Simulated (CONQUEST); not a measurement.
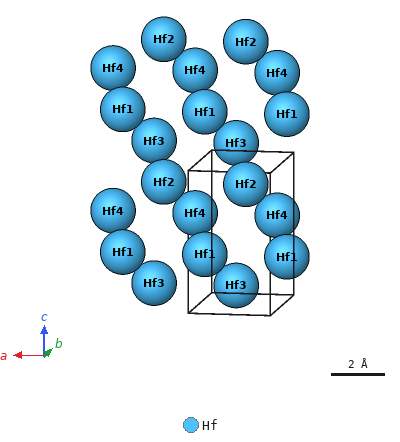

Fig. 1: The input geometry (spheres-only view of the cell of the calculation, repeated 2 × 1 × 2, seen at an oblique angle; atoms are numbered from 1 in the order of the input).

## Run report: Hf, density-of-states run

System: Hf (P-1, 4 atoms in the cell).
Method: Kohn-Sham DFT of a periodic cell, PBE, PseudoDojo NC PBE, no spin polarisation (CONQUEST 1.3).

The structure derives from an entry of the Crystallography Open Database. It belongs to a series of runs on one base structure; here: atoms moved at random by about 0.15 A.

### The input
```
IO.Title Hf
IO.Coordinates coords.dat
IO.FractionalAtomicCoords T
IO.Iprint 2
IO.Iprint_init 1
General.NumberOfSpecies 1
General.PseudopotentialType hamann
General.DistanceUnits A
AtomMove.TypeOfRun static
AtomMove.FullStress T
Grid.GridCutoff 120
DM.SolutionMethod diagon
Diag.MPMesh T
Diag.GammaCentred T
Diag.MPMeshX 7
Diag.MPMeshY 5
Diag.MPMeshZ 4
Diag.kT 0.00367493
minE.SCTolerance 1e-6
Diag.SmearingType 1
Diag.MPOrder 1
SC.MaxIters 100
IO.AtomChargeOutput T
IO.writeDOS T
IO.write_proj_DOS T
%block ChemicalSpeciesLabel
1 178.490 Hf
%endblock
```

Run as:
```bash
Conquest, then PostProcessCQ with the Process lines added to Conquest_input
```

### Log
```
Simulation cell dimensions:     3.1967 A  x     5.0578 A  x     5.5368 A

      Atomic coordinates (A )
         Atom         X         Y         Z  Species
            1    0.0721    7.1105    3.1922        1
            2    3.0925    7.1105    8.4237        1
            3    2.9800    2.5535    1.7229        1
            4    6.0004    2.5535    6.9544        1

         Monkhorst-Pack mesh:   7 x   5 x   4 gamma-centred
        This calculation includes non-local pseudopotentials,
         with a maximum core radius of      8.28664387

    Job title: Hf
    Job to be run: static calculation

    Ground state search:
      Support functions represented with PAO basis
      1:1 PAO to SF mapping
      Non-spin-polarised electrons
      Solving for the K matrix using diagonalisation
      Using order  1 Methfessel-Paxton smearing

    Integration grid size:     32 x   48 x   60

    Integration grid spacing:  0.100 A  x 0.105 A  x 0.092 A

    Number of species:  1
    --------------------------------------------------------
    |   #  mass (au)  Charge (e)  SF Rad (A )  NSF  Label  |
    --------------------------------------------------------
    |   1    178.490      12.000        4.531   19  Hf     |
    --------------------------------------------------------
          SCF tolerance:                 0.00000100
          SCF iterations:               100

    The functional used will be GGA PBE96

           radial cut-off to be used is taken to be max PAO cut-off radius for this species:    8.286644

           greatest ang. mom. for making density from PAOs:  2
    Minimum blocs/proc is     1440. Maximum blocs/proc is     1440
    set_atom_dens: In set_atomic_density, electrons :      48.000000000000
 matrix_size & matrix_size_padH =           76          76

    Screened ion int: energy:    -149.451507815089 Ha

    new_SC_potl: Starting.  Tolerance:  0.10000E-05

    PulayMixSC: Starting Pulay mixing, A_up =  0.500 A_dn =  0.500
    PulayMixSC: Spin non-polarised calculation.
          Harris-Foulkes Energy            :      -225.633071290204242 Ha
          GroundState Energy (kT --> 0)    :      -225.633160807992681 Ha
          Free Energy (E-TS)               :      -225.633205566886886 Ha
          DFT Total Energy                 :      -225.598395646874991 Ha
          Total number of electrons        :        48.000000000000000
    PulayMixSC: Pulay iteration     1 residual:              0.19282E-02
          Harris-Foulkes Energy            :      -225.612767692187902 Ha
          GroundState Energy (kT --> 0)    :      -225.612876491495001 Ha
          Free Energy (E-TS)               :      -225.612930891148551 Ha
          DFT Total Energy                 :      -225.609246324066930 Ha
          Total number of electrons        :        48.000059976763154
    PulayMixSC: Pulay iteration     2 residual:              0.70969E-03
          Harris-Foulkes Energy            :      -225.611468396715054 Ha
          GroundState Energy (kT --> 0)    :      -225.611547851056287 Ha
          Free Energy (E-TS)               :      -225.611587578226903 Ha
          DFT Total Energy                 :      -225.609351910872988 Ha
          Total number of electrons        :        48.000100433837517
    PulayMixSC: Pulay iteration     3 residual:              0.26494E-03
          Harris-Foulkes Energy            :      -225.610865653002634 Ha
          GroundState Energy (kT --> 0)    :      -225.610967006070013 Ha
          Free Energy (E-TS)               :      -225.611017682603688 Ha
          DFT Total Energy                 :      -225.610648256136358 Ha
          Total number of electrons        :        48.000109690020963
    PulayMixSC: Pulay iteration     4 residual:              0.10973E-03
          Harris-Foulkes Energy            :      -225.610805825060652 Ha
          GroundState Energy (kT --> 0)    :      -225.610901738070169 Ha
          Free Energy (E-TS)               :      -225.610949694574913 Ha
          DFT Total Energy                 :      -225.610805456155191 Ha
          Total number of electrons        :        48.000119685121533
    PulayMixSC: Pulay iteration     5 residual:              0.74671E-05
          Harris-Foulkes Energy            :      -225.610805832946198 Ha
          GroundState Energy (kT --> 0)    :      -225.610901952226016 Ha
          Free Energy (E-TS)               :      -225.610950011865896 Ha
          DFT Total Energy                 :      -225.610802417549678 Ha
          Total number of electrons        :        48.000119496654037
    PulayMixSC: Pulay iteration     6 residual:              0.79804E-05
          Harris-Foulkes Energy            :      -225.610805996601272 Ha
          GroundState Energy (kT --> 0)    :      -225.610902077695812 Ha
          Free Energy (E-TS)               :      -225.610950118243096 Ha
          DFT Total Energy                 :      -225.610803573165470 Ha
          Total number of electrons        :        48.000119444679719
    PulayMixSC: Pulay iteration     7 residual:              0.68379E-05
          Harris-Foulkes Energy            :      -225.610805093935369 Ha
          GroundState Energy (kT --> 0)    :      -225.610901206215374 Ha
          Free Energy (E-TS)               :      -225.610949262355405 Ha
          DFT Total Energy                 :      -225.610805092933219 Ha
          Total number of electrons        :        48.000119596838708
    PulayMixSC: Pulay iteration     8 residual:              0.35121E-06
    PulayMixSC: Reached SCF tolerance of  0.35121E-06 after      8 iterations
      | Number of electrons      =        48.000120
      |* band energy as 2Tr[K.H] =       -57.046452800306660 Ha
      |  screened ion-ion energy =      -149.451507815088746 Ha
      |  Ha correction           =         1.429834051428341 Ha
      |  XC correction           =       -20.542669124343821 Ha
      | GS Energy with kT -> 0   =      -225.610901206215374 Ha
      | Free Energy as E-TS      =      -225.610949262355405 Ha
      |* Harris-Foulkes energy   =      -225.610805093935369 Ha
      |* DFT total energy        =      -225.610805092933219 Ha
      |  estimated accuracy      =        -0.000000001002149 Ha
    get_E_and_F: Change in energy during last step of electronic optimisation:  0.90267E-06

    BIBLIOGRAPHY: Please consider citing the following references in the conquest.bib file

    CONQUEST:         Bowler2002pt, Miyazaki2004, Nakata2020
    Basis:            Bowler2019
    DM:               Bowler:2006xr
    Pseudopotentials: Hamann2013, Bowler2019
    XC functional:    Perdew1996
```

### File coords.dat
```
    3.1967000000     0.0000000000     0.0000000000
    0.0000000000     5.0578000000     0.0000000000
    0.0000000000     0.0000000000     5.5368468170
4
  0.0119360000   0.7439460000   0.3050870000 1 T T T
  0.5119360000   0.7439460000   0.8050870000 1 T T T
  0.4933005000   0.2671660000   0.1646595000 1 T T T
  0.9933005000   0.2671660000   0.6646595000 1 T T T
```

### File PostProcessCQ.log
```
CONQUEST charge density conversion and STM image simulation

D. R. Bowler (UCL) and A. Nakata (NIMS)

  Creating projected density of states (pDOS); also generating DOS

  Calculating density of states (DOS)
    Reading k-points from eigenvalues file, not setting from input file
    Fermi level:     -0.22021 Ha   (=    -5.992 eV)
  Reading bands between   -0.100E+13Ha and    0.100E+13Ha
  Bands     1 to    76 were written out by CONQUEST
  DOS lower limit set by user:     -0.82020 Ha
  DOS upper limit set by user:      0.17980 Ha
  Sigma set by user:     0.003000 Ha
  Dividing DOS into   301 bins of width     0.003413 Ha
 iDOS_low is    15.999999987199759
  DOS between      -0.832 Ha and Ef integrates to       16.000 electrons
  DOS between      -0.832 Ha and       0.192 Ha integrates to       53.160 electrons

  Calculating projected density of states (DOS)
    Resolving in l
    Producing pDOS for all atoms in cell
  Opening block file: hilbert_make_blk.dat
  Original run on        1 processors
  Results of integrating pDOS between      -0.832 and       0.192 Ha (electrons per atom).
       Atom       Total        l=0        l=1        l=2
          1       4.000      0.627      0.501      2.872
          2       4.000      0.627      0.501      2.872
          3       4.000      0.627      0.502      2.872
          4       4.000      0.627      0.502      2.872
  Integrated pDOS:      16.000 electrons
```

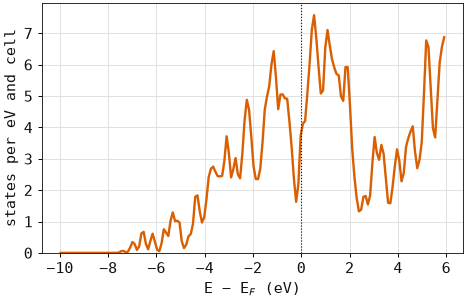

Fig. 2: Density of states from the levels on the mesh of the run, whose fine structure reflects that mesh, with energies from the Fermi level of the run. At the top of the window the curve may fall because the computed bands end.

### Key numbers

- outcome: converged
- space group (tolerance 0.01 Å): P-1 (2)
- electrons treated: 48
- free energy: −6139.1867 eV
- Fermi energy of the self-consistent step: −5.992 eV
- gap on the k-point mesh: none (metallic)
- hardware: 1 thread of Intel Xeon (Sapphire Rapids), 192 GiB of memory available, shared host
- wall time: 78 s
- peak memory: 0.91 GiB

Points of doubt noted for this run: output prints bohr positions as angstrom. Spin–orbit coupling is left out, which matters for Hf.
